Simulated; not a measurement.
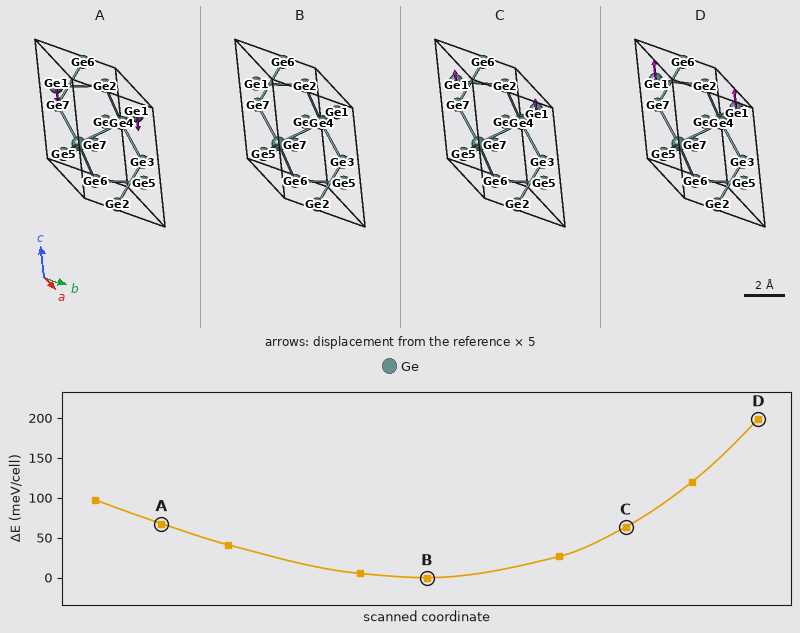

Frames of a one-coordinate scan of crystalline Ge (Ia-3). A ball-and-stick model of the cell of the calculation, seen from a free direction. Purple arrows: displacements from the reference.

Computed with an electronic-structure code, DFT PBEsol, scalar-relativistic, plane waves, PAW. Set-up: plane-wave cutoff 420 eV; k-point mesh 8 × 8 × 8; occupations gaussian; smearing width 0.15 eV; no spin polarisation. Energies (free energies at the smearing named) are counted from the relaxed crystal.

**What is being scanned?**

A Ge atom (one in each cell of 8 atoms) is moved towards the nearest copy of atom 5 (Ge) at 2.454 Å, all else fixed. In the frames the displacement is −0.16 Å (A), 0.00 Å (B), 0.12 Å (C), 0.20 Å (D). Of the computed points the lowest is at the displacement 0.00 Å, 0.0 meV/cell. A fit over the points gives a curvature at zero of about 7.3 eV/Å². The well is lopsided: at ±0.20 Å the energy is 2.0 times higher on the positive side. At the highest point the shortest interatomic distance is 2.25 Å, against 2.45 Å in the reference. The distortion takes the space group from Ia-3 to R3.

Timing: 9 of the runs behind this (PBEsol single point; inputs of 8 atoms) needed 11 to 63 s of wall time each (median 44 s), on 2 threads of Arm Neoverse V2. Launch command: `dft run input.yaml --threads 2 --pin off --max-ram 5120MiB --backend cpu --events-out ev --progress --plain --runs-dir out`. The hosts were shared with other jobs. The program was a development build.
